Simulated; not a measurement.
# Calculations on VPt2

### Relaxation

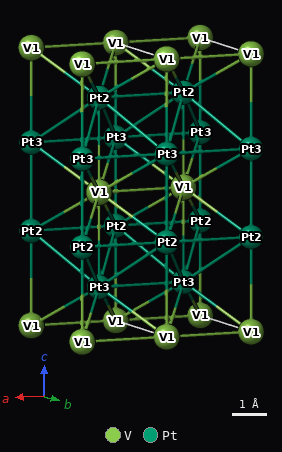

A crystal of VPt$_{2}$ (set up in Immm), before the relaxation. Style: ball-and-stick. Shown: the conventional cell (2 times the calculation's cell), repeated 2 × 1 × 1 with one cell outlined, from a free direction. Lengths and directions refer to the drawn axes.

These are results of DFT PBE, scalar-relativistic, plane waves, PAW, not measurements.

Input
```yaml
crystal:
  lattice:
    - [-1.365, 1.9, 4.1615]
    - [1.365, -1.9, 4.1615]
    - [1.365, 1.9, -4.1615]
  atoms:
    - { symbol: V, position: [0.0, 0.0, 0.0] }
    - { symbol: Pt, position: [0.341, 0.341, 0.0] }
    - { symbol: Pt, position: [0.659, 0.659, 0.0] }
basis:
  ecutwfc: 420
kpoints:
  mp_grid: { grid: [18, 18, 18] }
hamiltonian:
  xc: pbe
scf:
  occupations: { method: gaussian, width: 0.1 }
output:
  forces: true
  stress: true
  eigenvalues: true
relax:
  adjacent_minimum: "off"
  f_tol: 0.005
  max_steps: 80
  cell: { stress_tol: 0.05 }
```

**What does the optimiser find from here?**

After 4 accepted moves (6 points after the start) the energy has fallen by 23.7 meV per cell of the calculation. The largest force component goes from 0.43 to 0.00024 eV/Å. Pressure: 5.86 GPa at the start and 0.00 GPa at the end. The line search rejected the trial step at point 1 of the run, counted from 0. At 1 point the geometry stayed and the basis and grid were re-selected for the new cell (energy shift of 0.5 meV per cell of the calculation at most each time). The largest moves relative to the cell, 0.012 Å, are those of Pt2 and Pt3. Pt3 goes along +c. V stays in place. Cell: a 2.730 → 2.742 Å (+0.4 %), b 3.800 → 3.823 Å (+0.6 %), c 8.323 → 8.417 Å (+1.1 %). Volume +2.2 %. Some distances before and after: Pt2–Pt3 2.647 → 2.700 Å, V1–Pt2 2.688 → 2.712 Å, V1–Pt2 (another image) 2.838 → 2.858 Å, Pt2–Pt2 2.730 → 2.742 Å. The space group stays Immm (No. 71). The run took roughly 3 core-minutes on a shared host.

The end point in the same view:

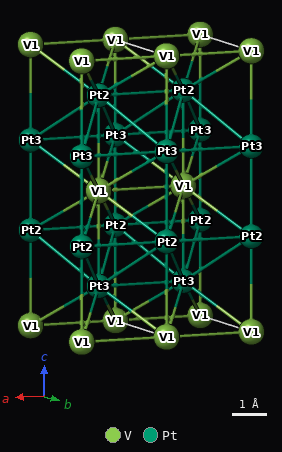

### Relaxation

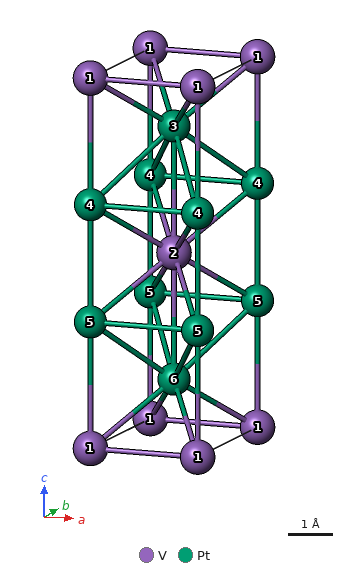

Starting structure of solid VPt₂ (set up in Immm). Style: ball-and-stick. Shown: the cell of the calculation, slightly off an axis.

Case: biaxial strain in the a-b plane of -4.0 %; c and atoms relaxed.

Theory: DFT PBE, scalar-relativistic, plane waves, PAW.

Input
```yaml
crystal:
  lattice:
    - [2.6323938868, 0.0, 0.0]
    - [0.0, 3.6701322265, 0.0]
    - [0.0, 0.0, 8.6193230779]
  atoms:
    - { symbol: V, position: [0.0, 0.0, 0.0] }
    - { symbol: V, position: [0.5, 0.5, 0.5] }
    - { symbol: Pt, position: [0.5, 0.5, 0.8416709035] }
    - { symbol: Pt, position: [0.0, 0.0, 0.6583290965] }
    - { symbol: Pt, position: [0.0, 0.0, 0.3416709035] }
    - { symbol: Pt, position: [0.5, 0.5, 0.1583290965] }
basis:
  ecutwfc: 420
kpoints:
  mp_grid: { grid: [14, 10, 4] }
hamiltonian:
  xc: pbe
scf:
  occupations: { method: gaussian, width: 0.1 }
output:
  forces: true
  stress: true
  eigenvalues: true
relax:
  adjacent_minimum: "off"
  f_tol: 0.008
  max_steps: 40
  cell: { stress_tol: 0.05, fix: [a, b, gamma] }
```

Predict the outcome.

The largest moves relative to the cell, 0.018 Å, are those of Pt3, Pt4, Pt5 and Pt6. Pt6 goes along −c. V stays in place. Cell: a unchanged at 2.632 Å, b unchanged at 3.670 Å, c 8.619 → 8.795 Å (+2.0 %). Volume +2.0 %. Some distances before and after: V1–Pt4 2.945 → 3.023 Å, Pt3–Pt4 2.756 → 2.796 Å, Pt3–Pt6 2.729 → 2.749 Å, V1–Pt3 2.639 → 2.644 Å. The space group stays Immm (No. 71). After 3 accepted moves (4 points after the start) the energy has fallen by 6.3 meV per atom. Largest force component: 0.19 eV/Å at the start, 0.0006 eV/Å at the end. Pressure: 18.20 GPa at the start and 12.92 GPa at the end. At 1 point the geometry stayed and the basis and grid were re-selected for the new cell (energy shift of 0.2 meV per atom at most each time).

After the run, drawn alike:

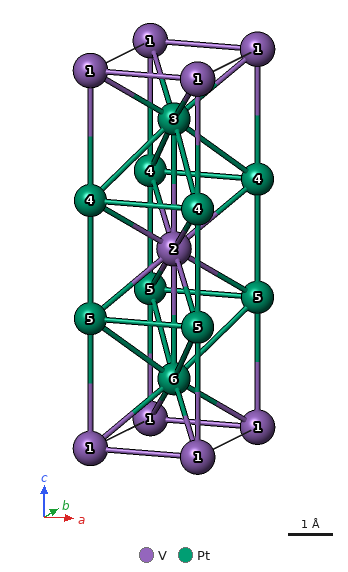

### Series

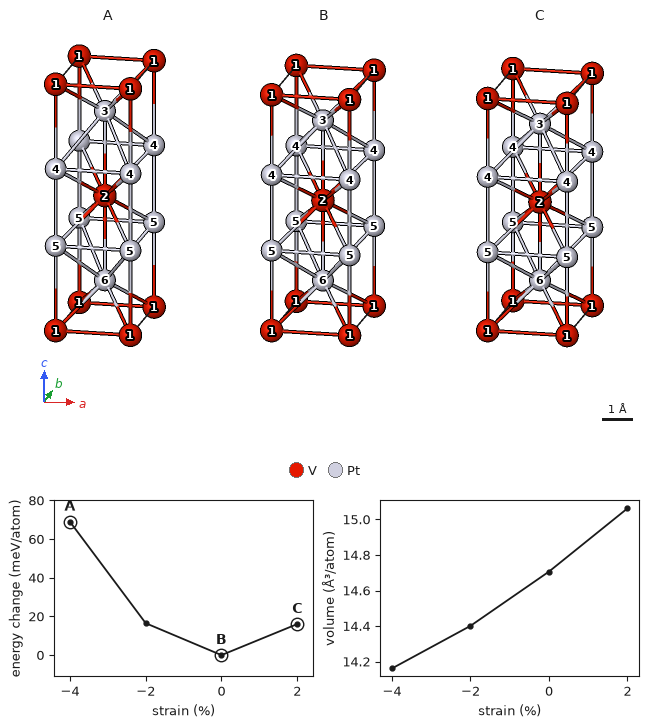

Members of a series of calculations on a crystal of VPt$_{2}$ (set up in Immm), marked on the first curve. Style: ball-and-stick. Shown: the cell of the calculation, slightly off an axis.

All numbers below come from DFT PBE, scalar-relativistic, plane waves, PAW. (plane-wave cutoff 420 eV; k-point mesh 14 × 10 × 4; occupations gaussian; smearing width 0.1 eV; no spin polarisation)

Q: Which kind of strain is it, and how does the structure respond?

A: Biaxial strain in the a–b plane, c and atoms relaxed. A (strain −4.0 %): energy change 69.0 meV/atom, volume 14.16 Å³ per atom. B (strain 0.0 %): energy change 0.0 meV/atom, volume 14.71 Å³ per atom. C (strain 2.0 %): energy change 16.1 meV/atom, volume 15.06 Å³ per atom. The rest compares A with C. The volume changes by +6.4 %, with a 2.632 → 2.797 Å (+6.3 %), b 3.670 → 3.900 Å (+6.3 %), c 8.795 → 8.286 Å (−5.8 %). Some distances before and after: Pt–V 3.023 → 2.797 Å, Pt–Pt 2.632 → 2.797 Å, V–V 2.632 → 2.797 Å.
